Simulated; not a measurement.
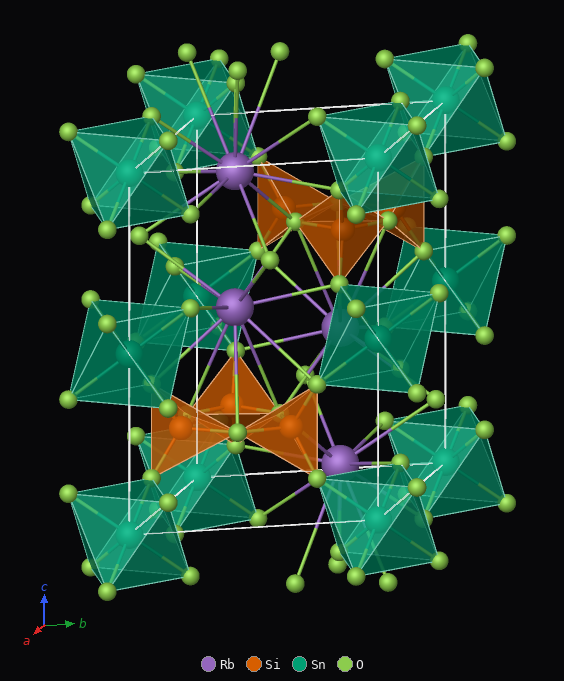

Crystal structure, polyhedral style, seen slightly off an axis. Atoms at the boundary of the conventional unit cell (the box) are drawn once for each face, edge or corner they touch. Some neighbours outside the box are added.

Cell constants: a = 6.943 Å, b = 6.943 Å, c = 10.040 Å, α = 90.00°, β = 90.00°, γ = 120.00°.

A stick is drawn for O–Rb up to 3.64 Å, O–Si up to 2.05 Å, O–Sn up to 2.59 Å (cut-off distances).

The composition is Rb₂Si₃SnO₉.

> Which atoms are bonded to Si?

Four O in a distorted tetrahedral arrangement at about 1.6 Å.

> What is Rb bonded to?

Each Rb has twelve O at about 2.9 to 3.5 Å.

> How do the bonded atoms link up through the crystal?

The bonds build a three-dimensional framework.

Starting structure: a structure as deposited in the Crystallography Open Database. Earlier steps of the study may have refined or changed the cell and positions. It went into a calculation with the program.

At this level of theory the cell isn't at rest (compressed, at 12 GPa and force components up to 2.4 eV/Å), so its distances can differ from those at equilibrium, the more so the softer the solid.

The run behind this (30 atoms in its input) needed 36 s (wall time) on one thread of Arm Neoverse V2. Command: `dft run input.yaml --threads 1 --pin off --max-ram 3072MiB --backend cpu --events-out ev --progress --plain --runs-dir out`. The host was shared with other jobs. The program was a development build.
